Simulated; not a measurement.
Given this structure:

```
CELL_PARAMETERS angstrom
4.95676 0.00000 0.00000
0.00000 8.45723 0.00000
-2.35677 0.00000 4.44926
ATOMIC_POSITIONS crystal
Si 0.33047 0.68709 0.67055
Si 0.66034 0.18710 0.32905
Si 0.33047 0.31291 0.67055
Si 0.66034 0.81290 0.32905
O 0.40557 0.74583 0.00396
O 0.97348 0.28484 0.43723
O 0.72238 0.00000 0.30722
O 0.53807 0.21107 0.56833
O 0.40776 0.50000 0.67456
O 0.53807 0.78893 0.56833
O 0.40557 0.25417 0.00396
O 0.97348 0.71516 0.43723
```

Question: Give a crystallographic description of this input.

Answer: Its composition is SiO₂. It belongs to space group Pm (No. 6) and has a primitive monoclinic lattice. The cell comprises 4 formula units: 4 Si, 8 O. Si is coordinated by four O in a tetrahedral arrangement at 1.59 to 1.63 Å. O sits among two Si in a bent arrangement at 1.59 to 1.63 Å. The bonds build a three-dimensional framework.

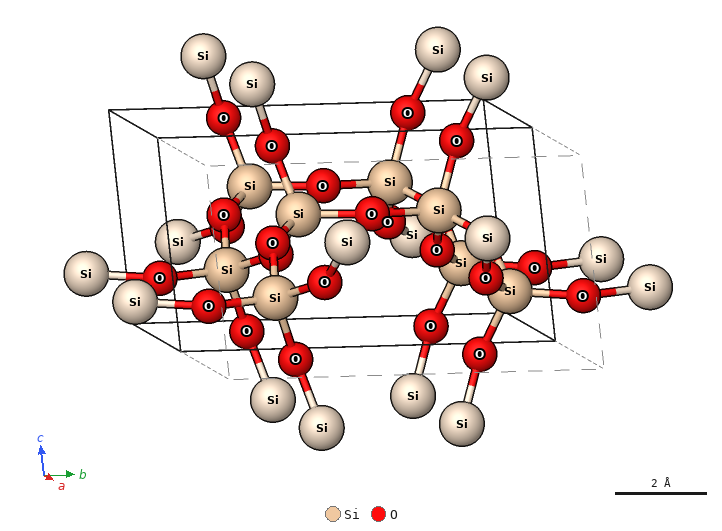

The figure gives a ball-and-stick picture of the atoms, viewed slightly off an axis. The solid frame is a single conventional unit cell within a 2×1×1 block. Periodic images bonded to atoms of the box are shown as well, in fainter colours.

Origin of the cell: a structure listed in the Materials Project. Later steps of the study changed the cell or its atoms. It was set up as input for a calculation with the program.

Time and hardware: the r2SCAN cell relaxation behind this (12 atoms in its input) was stopped at its time limit after 7.5 min of wall time on 2 threads of Intel Xeon at 2.5 GHz (Skylake/Cascade Lake), with a peak memory of 1.1 GiB. Command: `dft run input.yaml --threads 2 --pin off --max-ram 5120MiB --backend cpu --events-out ev --progress --plain --runs-dir out`. The host was shared, so the time is rough. The program was a development build.
